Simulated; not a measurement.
## Geometry relaxation, with input and output: Zn24O23 (charge +1) (part 4 of 4)

Continued. System: Zn24O23 (defect cell, 47 atoms in the cell, total charge +1). Method: DFT PBE, scalar-relativistic, plane waves, PAW, spin-polarised; cutoff 420 eV, 2×2×2 k-mesh, Gaussian smearing of 0.01 eV, collinear spins. The structure derives from a Materials Project entry. It belongs to a series of runs on one base structure; here: O vacancy (site b), charge +1, atoms relaxed at the host's cell.

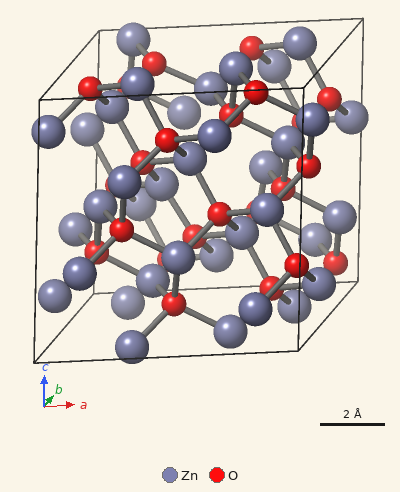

The geometry at step 4 of the log (ball-and-stick view of the cell of the calculation, seen slightly off an axis).

**Trajectory as extended XYZ, continued**
```
47
Lattice="-3.2794 5.6801 5.2932 -3.2794 -5.6801 5.2932 6.5588 -0.0000 5.2932" Properties=species:S:1:pos:R:3:forces:R:3 step=2 energy=-92722.62674
Zn    0.0000   -1.8934    8.0515    0.0000   0.0000  -0.6971
Zn   -1.6394    0.9538    7.9492   -0.0265   0.0887  -0.0512
Zn    1.6497   -4.7412    7.9198    0.0736   0.0288   0.0014
Zn    3.2854   -1.8972    7.9492    0.0901  -0.0214  -0.0512
Zn   -3.2911   -1.8981    7.9198   -0.0119  -0.0782   0.0014
Zn    1.6334    0.9434    2.6559   -0.0635  -0.0673  -0.0512
Zn    1.6414    0.9592    7.9198   -0.0618   0.0494   0.0014
Zn   -4.9166    0.9387    7.9347    0.0076   0.0868   0.0388
Zn    0.0056    3.7928    7.9347   -0.0789  -0.0368   0.0388
Zn   -1.6478    0.9485    2.6415    0.0714  -0.0499   0.0388
Zn    3.2794    3.7867    7.9732    0.0000   0.0000   0.0946
Zn    0.0000   -1.8934    2.6505    0.0000   0.0000  -0.0420
Zn   -1.6458   -0.9571    5.3154    0.0574   0.0516  -0.0915
Zn   -3.2964    1.8742    5.3012    0.0713   0.0659   0.0448
Zn    0.0121   -3.7868    5.3154   -0.0734   0.0239  -0.0915
Zn    1.6337   -0.9362    5.3154    0.0160  -0.0755  -0.0915
Zn    1.5518   -0.9941   10.5488    0.5848   0.3476   0.2271
Zn   -3.2688   -3.7979    5.2924    0.0552  -0.0433   0.0388
Zn   -0.0150    1.8898    5.2924   -0.0651  -0.0262   0.0388
Zn    0.0044    1.9082   10.5856    0.0099   0.0694   0.0388
Zn   -1.6146    4.7283    5.3012   -0.0927   0.0288   0.0448
Zn    3.2822    1.9932    5.2556    0.0086  -0.6803   0.2271
Zn   -1.5547   -0.9991   10.5488   -0.5934   0.3327   0.2271
Zn    4.9110   -0.9224    5.3012    0.0214  -0.0947   0.0448
O    -1.6252    0.9192    9.9623    0.1014  -0.2633   0.0416
O     1.6231   -4.7026    9.9351   -0.1825   0.2408  -0.0014
O     3.2483   -1.8922    9.9623   -0.2787   0.0438   0.0416
O    -3.2444   -1.8944    9.9351    0.2998   0.0377  -0.0014
O     1.6563    0.9730    4.6690    0.1773   0.2194   0.0416
O     1.6213    0.9169    9.9351   -0.1173  -0.2785  -0.0014
O    -4.9043    0.9415    9.9476    0.0240   0.0064   0.0138
O    -0.0029    3.8021    9.9476   -0.0175   0.0176   0.0138
O    -1.6516    0.9365    4.6544   -0.0064  -0.0240   0.0138
O     3.2794    3.7867    9.9684    0.0000   0.0000  -0.0594
O     0.0000   -1.8934    4.6610    0.0000   0.0000   0.1038
O    -1.6212   -0.9578    7.3355    0.1607  -0.1090   0.2117
O    -3.2791    1.8897    7.3050    0.0075  -0.0488  -0.0042
O     0.0004   -3.7651    7.3355    0.0141   0.1937   0.2117
O     1.6208   -0.9572    7.3355   -0.1748  -0.0846   0.2117
O     1.6236   -0.9559   12.5623   -0.0781  -0.0752  -0.2655
O    -3.2815   -3.7948    7.2994    0.0021   0.0504  -0.0044
O    -0.0060    1.8992    7.2994    0.0426  -0.0270  -0.0044
O     0.0081    1.8956   12.5927   -0.0447  -0.0234  -0.0044
O    -1.6367    4.7355    7.3050    0.0385   0.0309  -0.0042
O     3.2794    1.9119    7.2691   -0.0261   0.1052  -0.2655
O    -1.6236   -0.9560   12.5623    0.1042  -0.0300  -0.2655
O     4.9158   -0.9451    7.3050   -0.0460   0.0179  -0.0042
47
Lattice="-3.2794 5.6801 5.2932 -3.2794 -5.6801 5.2932 6.5588 -0.0000 5.2932" Properties=species:S:1:pos:R:3:forces:R:3 step=3 energy=-92722.91171
Zn    0.0000   -1.8934    7.8515    0.0000   0.0000  -0.1007
Zn   -1.6403    0.9579    7.9426   -0.0059   0.0068  -0.0309
Zn    1.6569   -4.7342    7.9368   -0.0018   0.0224  -0.0101
Zn    3.2894   -1.8985    7.9426    0.0088   0.0017  -0.0309
Zn   -3.2887   -1.9079    7.9368    0.0203  -0.0097  -0.0101
Zn    1.6303    0.9406    2.6494   -0.0029  -0.0085  -0.0309
Zn    1.6318    0.9620    7.9368   -0.0185  -0.0128  -0.0101
Zn   -4.9202    0.9487    7.9496    0.0130   0.0269  -0.0117
Zn   -0.0012    3.7848    7.9496   -0.0298  -0.0022  -0.0117
Zn   -1.6374    0.9466    2.6564    0.0168  -0.0247  -0.0117
Zn    3.2794    3.7867    7.9495    0.0000   0.0000  -0.0732
Zn    0.0000   -1.8934    2.6536    0.0000   0.0000  -0.0505
Zn   -1.6395   -0.9450    5.2936   -0.0090   0.0094   0.0014
Zn   -3.2827    1.8994    5.2992    0.0102   0.0145   0.0492
Zn   -0.0015   -3.7874    5.2936   -0.0037  -0.0125   0.0014
Zn    1.6410   -0.9477    5.2936    0.0127   0.0031   0.0014
Zn    1.7098   -0.9005   10.6115    0.0468   0.0258   0.0260
Zn   -3.2677   -3.7973    5.3018   -0.0084   0.0093   0.0357
Zn   -0.0150    1.8885    5.3018    0.0123   0.0026   0.0357
Zn    0.0033    1.9088   10.5951   -0.0039  -0.0119   0.0357
Zn   -1.6433    4.7275    5.2992   -0.0177   0.0016   0.0492
Zn    3.2843    1.8096    5.3183   -0.0011  -0.0534   0.0260
Zn   -1.7147   -0.9090   10.6115   -0.0458   0.0277   0.0260
Zn    4.9260   -0.9469    5.2992    0.0075  -0.0161   0.0492
O    -1.6253    0.9316    9.9547   -0.0048   0.0279  -0.0166
O     1.6362   -4.7152    9.9403    0.0124  -0.0117  -0.0040
O     3.2592   -1.8983    9.9547    0.0265  -0.0098  -0.0166
O    -3.2619   -1.8995    9.9403   -0.0163  -0.0049  -0.0040
O     1.6456    0.9666    4.6615   -0.0217  -0.0181  -0.0166
O     1.6256    0.9346    9.9403    0.0040   0.0166  -0.0040
O    -4.9113    0.9390    9.9529    0.0046   0.0051  -0.0003
O     0.0028    3.7973    9.9529   -0.0067   0.0014  -0.0003
O    -1.6503    0.9438    4.6597    0.0021  -0.0065  -0.0003
O     3.2794    3.7867    9.9403    0.0000   0.0000   0.0154
O     0.0000   -1.8934    4.6684    0.0000   0.0000   0.0275
O    -1.6368   -0.9535    7.3254    0.0042   0.0117  -0.0020
O    -3.2825    1.8895    7.3041    0.0038   0.0093  -0.0017
O     0.0045   -3.7807    7.3254   -0.0122  -0.0022  -0.0020
O     1.6323   -0.9458    7.3254    0.0080  -0.0095  -0.0020
O     1.6321   -0.9523   12.5727   -0.0143  -0.0013   0.0363
O    -3.2816   -3.7904    7.3040    0.0069  -0.0117  -0.0109
O    -0.0021    1.8971    7.3040   -0.0136  -0.0001  -0.0109
O     0.0043    1.8933   12.5973    0.0067   0.0118  -0.0109
O    -1.6348    4.7326    7.3041   -0.0100  -0.0014  -0.0017
O     3.2784    1.9028    7.2795    0.0060   0.0130   0.0363
O    -1.6310   -0.9505   12.5727    0.0083  -0.0117   0.0363
O     4.9173   -0.9421    7.3041    0.0062  -0.0080  -0.0017
47
Lattice="-3.2794 5.6801 5.2932 -3.2794 -5.6801 5.2932 6.5588 -0.0000 5.2932" Properties=species:S:1:pos:R:3:forces:R:3 step=4 energy=-92722.92199
Zn    0.0000   -1.8934    7.8018    0.0000   0.0000  -0.0279
Zn   -1.6415    0.9575    7.9353    0.0060  -0.0014   0.0072
Zn    1.6551   -4.7275    7.9421    0.0063  -0.0054   0.0152
Zn    3.2897   -1.8972    7.9353   -0.0042  -0.0045   0.0072
Zn   -3.2820   -1.9096    7.9421   -0.0078  -0.0027   0.0152
Zn    1.6313    0.9397    2.6421   -0.0018   0.0059   0.0072
Zn    1.6269    0.9571    7.9421    0.0016   0.0081   0.0152
Zn   -4.9191    0.9559    7.9523   -0.0089  -0.0093   0.0127
Zn   -0.0080    3.7821    7.9523    0.0125  -0.0030   0.0127
Zn   -1.6317    0.9421    2.6591   -0.0036   0.0124   0.0127
Zn    3.2794    3.7867    7.9368    0.0000   0.0000   0.0021
Zn    0.0000   -1.8934    2.6483    0.0000   0.0000   0.0168
Zn   -1.6390   -0.9411    5.2851   -0.0031   0.0050  -0.0133
Zn   -3.2762    1.9060    5.3046    0.0016   0.0108  -0.0232
Zn   -0.0052   -3.7889    5.2851   -0.0028  -0.0052  -0.0133
Zn    1.6441   -0.9501    5.2851    0.0059   0.0002  -0.0133
Zn    1.7385   -0.8864   10.6277    0.0075   0.0049   0.0044
Zn   -3.2716   -3.7935    5.3080   -0.0055  -0.0016  -0.0112
Zn   -0.0097    1.8900    5.3080    0.0014   0.0056  -0.0112
Zn    0.0020    1.9035   10.6012    0.0041  -0.0040  -0.0112
Zn   -1.6522    4.7298    5.3046   -0.0102  -0.0040  -0.0232
Zn    3.2822    1.7777    5.3345    0.0005  -0.0089   0.0044
Zn   -1.7413   -0.8913   10.6277   -0.0080   0.0041   0.0044
Zn    4.9284   -0.9558    5.3046    0.0086  -0.0068  -0.0232
O    -1.6276    0.9378    9.9481   -0.0009  -0.0007  -0.0047
O     1.6388   -4.7225    9.9448    0.0010   0.0023  -0.0010
O     3.2656   -1.8994    9.9481   -0.0002   0.0011  -0.0047
O    -3.2695   -1.8980    9.9448    0.0015  -0.0020  -0.0010
O     1.6413    0.9616    4.6548    0.0011  -0.0004  -0.0047
O     1.6307    0.9404    9.9448   -0.0024  -0.0003  -0.0010
O    -4.9164    0.9406    9.9546    0.0030   0.0022  -0.0004
O     0.0039    3.7921    9.9546   -0.0034   0.0015  -0.0004
O    -1.6463    0.9474    4.6613    0.0004  -0.0037  -0.0004
O     3.2794    3.7867    9.9366    0.0000   0.0000   0.0010
O     0.0000   -1.8934    4.6682    0.0000   0.0000   0.0031
O    -1.6412   -0.9499    7.3154    0.0094  -0.0015   0.0064
O    -3.2824    1.8920    7.3048    0.0013   0.0028   0.0064
O     0.0035   -3.7864    7.3154   -0.0034   0.0089   0.0064
O     1.6377   -0.9438    7.3154   -0.0060  -0.0074   0.0064
O     1.6368   -0.9492   12.5851    0.0021   0.0031  -0.0006
O    -3.2805   -3.7901    7.3050    0.0020  -0.0014   0.0037
O    -0.0024    1.8960    7.3050   -0.0023  -0.0010   0.0037
O     0.0035    1.8941   12.5982    0.0002   0.0025   0.0037
O    -1.6370    4.7314    7.3048   -0.0031  -0.0003   0.0064
O     3.2787    1.8971    7.2919    0.0016  -0.0033  -0.0006
O    -1.6361   -0.9479   12.5851   -0.0037   0.0003  -0.0006
O     4.9195   -0.9434    7.3048    0.0018  -0.0025   0.0064
47
Lattice="-3.2794 5.6801 5.2932 -3.2794 -5.6801 5.2932 6.5588 -0.0000 5.2932" Properties=species:S:1:pos:R:3:forces:R:3 step=5 energy=-92722.92274
Zn    0.0000   -1.8934    7.7801    0.0000   0.0000  -0.0064
Zn   -1.6411    0.9566    7.9342   -0.0005   0.0021   0.0000
Zn    1.6553   -4.7272    7.9462    0.0009  -0.0010  -0.0001
Zn    3.2887   -1.8971    7.9342    0.0020  -0.0006   0.0000
Zn   -3.2818   -1.9099    7.9462   -0.0013  -0.0003  -0.0001
Zn    1.6318    0.9405    2.6409   -0.0016  -0.0014   0.0000
Zn    1.6266    0.9571    7.9462    0.0004   0.0013  -0.0001
Zn   -4.9205    0.9555    7.9540    0.0005   0.0007  -0.0009
Zn   -0.0070    3.7811    7.9540   -0.0009   0.0001  -0.0009
Zn   -1.6314    0.9435    2.6608    0.0004  -0.0008  -0.0009
Zn    3.2794    3.7867    7.9350    0.0000   0.0000  -0.0031
Zn    0.0000   -1.8934    2.6521    0.0000   0.0000   0.0001
Zn   -1.6416   -0.9394    5.2808    0.0013  -0.0017  -0.0002
Zn   -3.2756    1.9084    5.3038   -0.0003  -0.0006   0.0017
Zn   -0.0053   -3.7920    5.2808    0.0008   0.0020  -0.0002
Zn    1.6469   -0.9486    5.2808   -0.0021  -0.0003  -0.0002
Zn    1.7415   -0.8849   10.6313   -0.0012  -0.0016   0.0012
Zn   -3.2730   -3.7924    5.3081   -0.0001   0.0004  -0.0003
Zn   -0.0081    1.8907    5.3081    0.0004  -0.0001  -0.0003
Zn    0.0017    1.9017   10.6013   -0.0003  -0.0002  -0.0003
Zn   -1.6546    4.7292    5.3038    0.0006   0.0001   0.0017
Zn    3.2819    1.7743    5.3381   -0.0007   0.0018   0.0012
Zn   -1.7441   -0.8894   10.6313    0.0020  -0.0003   0.0012
Zn    4.9302   -0.9575    5.3038   -0.0004   0.0005   0.0017
O    -1.6272    0.9368    9.9463    0.0006   0.0018  -0.0008
O     1.6386   -4.7231    9.9471    0.0014  -0.0016  -0.0013
O     3.2645   -1.8992    9.9463    0.0013  -0.0014  -0.0008
O    -3.2699   -1.8975    9.9471   -0.0021  -0.0004  -0.0013
O     1.6420    0.9625    4.6531   -0.0019  -0.0004  -0.0008
O     1.6314    0.9406    9.9471    0.0007   0.0021  -0.0013
O    -4.9180    0.9403    9.9553   -0.0019   0.0005   0.0005
O     0.0050    3.7909    9.9553    0.0005  -0.0019   0.0005
O    -1.6458    0.9489    4.6621    0.0013   0.0014   0.0005
O     3.2794    3.7867    9.9349    0.0000   0.0000  -0.0002
O     0.0000   -1.8934    4.6716    0.0000   0.0000   0.0006
O    -1.6432   -0.9496    7.3126    0.0017  -0.0006   0.0013
O    -3.2829    1.8926    7.3060   -0.0002  -0.0012  -0.0001
O     0.0043   -3.7883    7.3126   -0.0003   0.0017   0.0013
O     1.6389   -0.9422    7.3126   -0.0013  -0.0011   0.0013
O     1.6379   -0.9490   12.5875   -0.0002   0.0006   0.0032
O    -3.2803   -3.7893    7.3058    0.0005   0.0002  -0.0012
O    -0.0018    1.8955    7.3058   -0.0001  -0.0005  -0.0012
O     0.0027    1.8938   12.5990   -0.0004   0.0003  -0.0012
O    -1.6373    4.7307    7.3060    0.0011   0.0004  -0.0001
O     3.2783    1.8961    7.2943    0.0006  -0.0002   0.0032
O    -1.6368   -0.9471   12.5875   -0.0004  -0.0004   0.0032
O     4.9202   -0.9432    7.3060   -0.0010   0.0008  -0.0001
```

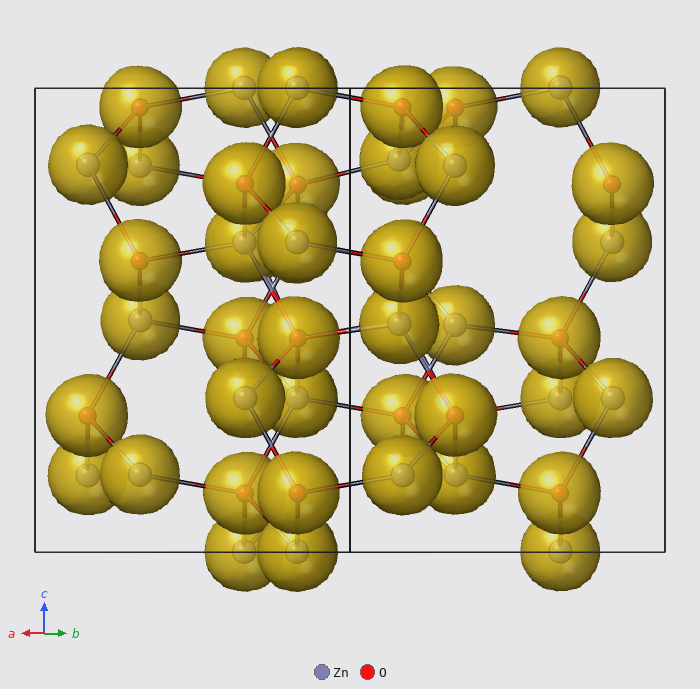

Isosurface of the valence charge density (pseudo) at 1 e/Å³ (yellow), seen along [110]. Sticks mark near contacts. The outline is the calculation cell. At this value the density breaks into separate islands; it holds about 70 % of the electrons treated as valence. It is pinched off along the Zn–O (1.95 Å) and Zn–O (1.99 Å) contacts. On the grid the lowest density along these lines, outside the cores, is 0.63 e/Å³ (Zn–O, 1.95 Å) and 0.56 e/Å³ (Zn–O, 1.99 Å). The plotted fields are those of the smooth pseudo-waves, so they aren't physical inside the PAW spheres.

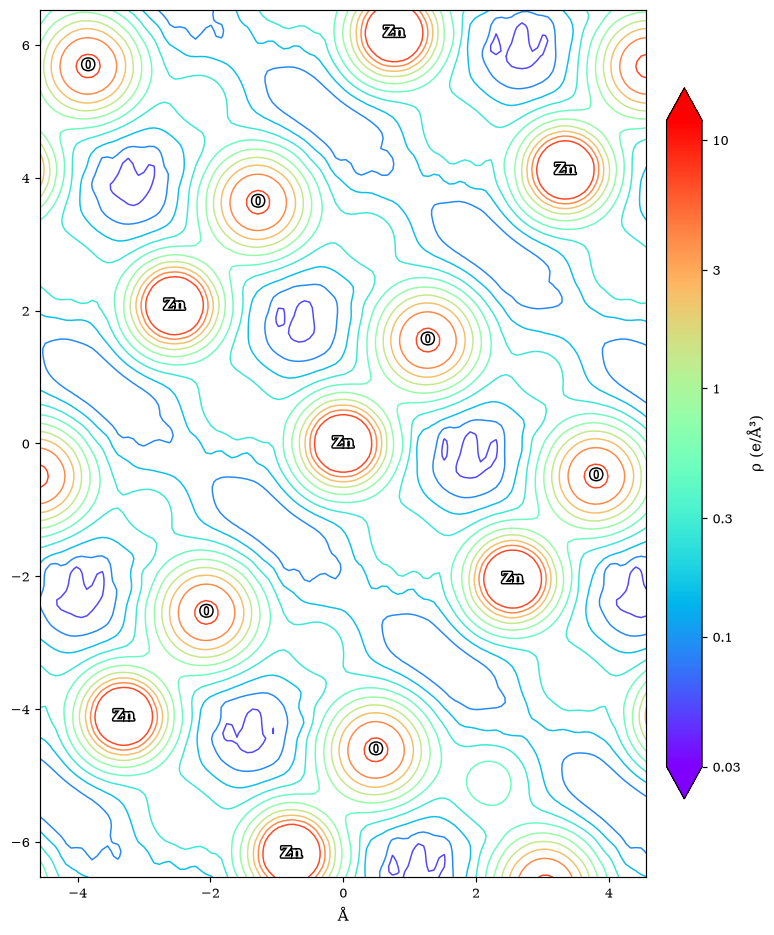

Valence electron density on the (11̄0) plane of the calculation cell. Atoms in the plane: Zn and O. Zn–O (2.01 Å): the density is about 0.55 e/Å³ at the midpoint. Away from the nuclei the density in this plane falls to 0.03 e/Å³ at its lowest.

**Key numbers**

| quantity | value |
| --- | --- |
| outcome | converged |
| electrons treated | 425 |
| free energy | −92722.9227 eV |
| Fermi energy | 7.693 eV |
| gap on the k-point mesh | 0.30 eV |
| net moment of the cell | 1.00 μB |
| integrated absolute moment | 1.05 μB |
| final volume | 591.59 Å³ |
| largest force (length of the vector) at the end | 0.006 eV/Å |
| hardware | 4 threads of Arm Neoverse V2, 24 GiB of memory available, shared host |
| wall time | 3.5 min (CPU time 13 min) |
| peak memory | 3 GiB |
